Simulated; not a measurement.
Take the following structure.

```yaml
crystal:
  lattice:
    - [3.84172, 0.00000, 0.00000]
    - [-1.92086, 3.32703, 0.00000]
    - [0.00000, 0.00000, 6.33293]
  atoms:
    - { symbol: Ga, position: [0.00000, 0.00000, 0.99995] }
    - { symbol: Ga, position: [0.66667, 0.33333, 0.49995] }
    - { symbol: P, position: [0.00000, 0.00000, 0.37385] }
    - { symbol: P, position: [0.66667, 0.33333, 0.93306] }
```

**Before looking at a picture, describe the arrangement of atoms.**

Formula: GaP. Its lattice is primitive hexagonal, its space group P3m1 (No. 156). The cell comprises 2 formula units: 2 Ga, 2 P. The polyhedra are GaP4 tetrahedra; they share corners. Ga is coordinated by four P in a distorted tetrahedral arrangement at 2.26 to 2.74 Å. Each P atom is coordinated by four Ga in a distorted tetrahedral arrangement at 2.26 to 2.74 Å. The bonds build a three-dimensional framework.

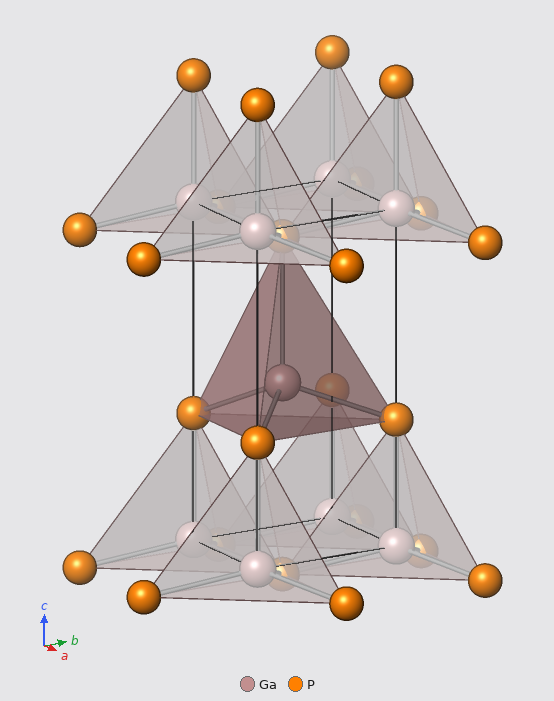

Polyhedral drawing of the structure, looking slightly off an axis. Thin lines show the conventional unit cell, with boundary atoms drawn in all their periodic places. A few atoms beyond the faces are included. Colours: gallium pink, phosphorus orange.

The model was built from a structure listed in the Materials Project. The cell was then strained or its atoms displaced on purpose. A calculation with the program used it as input.

At this level of theory the cell isn't at rest (force components up to 2.7 eV/Å), so its distances can differ from those at equilibrium, the more so the softer the solid.

Cost: the PBEsol single point behind this (4 atoms in its input) took 17 s of wall time on one thread (processor not recorded). Launch command: `dft run input.yaml --threads 1 --pin off --max-ram 1331MiB --backend cpu --events-out ev --progress --plain --runs-dir out`. The program was a development build.
